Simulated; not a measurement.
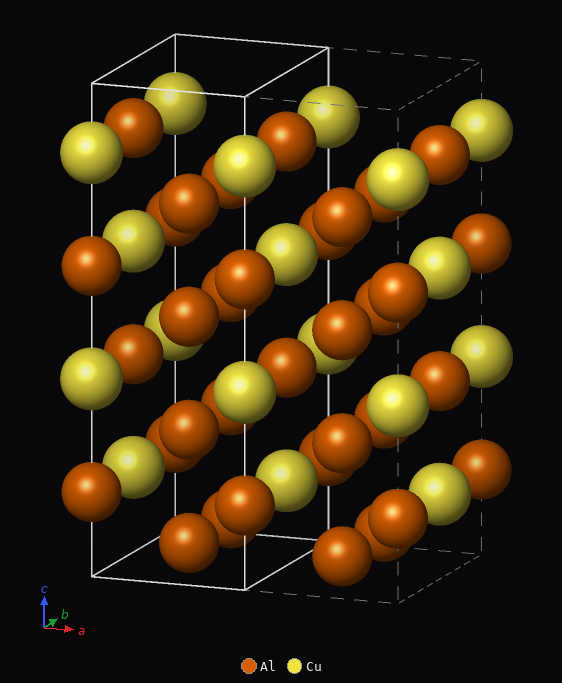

An orthographic spheres-only view of the structure, slightly off an axis. 2×1×1 cells are drawn; the solid outline is the conventional unit cell.

Al3Cu, space group Pmm2 (No. 25), a = 3.89 Å, b = 5.50 Å, c = 12.01 Å, α = 90.00°, β = 90.00°, γ = 90.00°.

Setup: DFT PBEsol, scalar-relativistic, plane waves, PAW; a plane-wave cutoff of 420 eV, k-points about 0.13 Å⁻¹ apart, Gaussian smearing of 0.15 eV, no spin polarisation.

Question: Predict the gap.

Answer: No gap: in this calculation bands cross the Fermi level.

Question: Would the cell expand or shrink if it could?

Answer: The computed pressure is -3.5 GPa (stretched: it would shrink). The stress isn't hydrostatic: its largest component is 4.2 GPa in size.

Origin of the cell: a structure listed in the Materials Project. The crystal was then opened or pressed together across a cut. It was run through an electronic-structure code as a DFT input.

At this level of theory the run's own cell isn't at rest (forces up to 0.8 eV/Å), so its distances can differ from those at equilibrium, the more so the softer the solid.

Time and hardware: the PBEsol single point behind this (16 atoms in its input) took 1.7 min (wall time) on 2 threads of Arm Neoverse V2, with a peak memory of 1.4 GiB. Command: `dft run input.yaml --threads 2 --pin off --max-ram 5120MiB --backend cpu --events-out ev --progress --plain --runs-dir out`. The host was shared, and the program was a development build.
